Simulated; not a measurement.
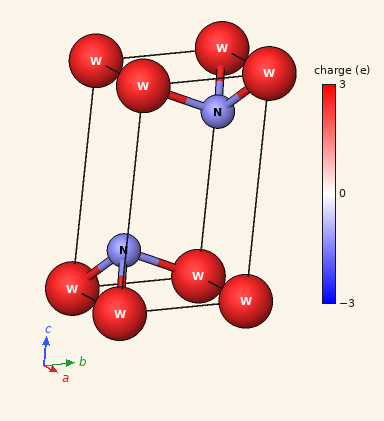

This ball-and-stick model is shown slightly off an axis. The lines enclose the cell (the run's own, in a reduced setting); boundary atoms appear with their images. The atoms of this WN₂ cell are coloured by their Bader charge.

The calculation used DFT PBE, scalar-relativistic, plane waves, PAW, with a basis cut at 420 eV, k-points about 0.20 Å⁻¹ apart, Gaussian smearing of 0.02 eV, no spin polarisation.

### Which element is the most positive, and which the most negative?

Most positive: W; most negative: N. Charges: about W +2.5 e; N -1.3 e.

The initial geometry was a structure as deposited in the Crystallography Open Database. Earlier steps of the study, as a rule a relaxation of our own, may have changed the cell and positions, so they can lie some per cent off the listed ones. The program was used for an electronic-structure calculation on it.

Cost: a run of the PBE single point behind this (3 atoms in its input) needed 2.5 min of wall time on one thread of Intel Xeon at 2.5 GHz (Skylake/Cascade Lake), with a peak memory of 0.56 GiB. The host was shared, and the program was a development build.
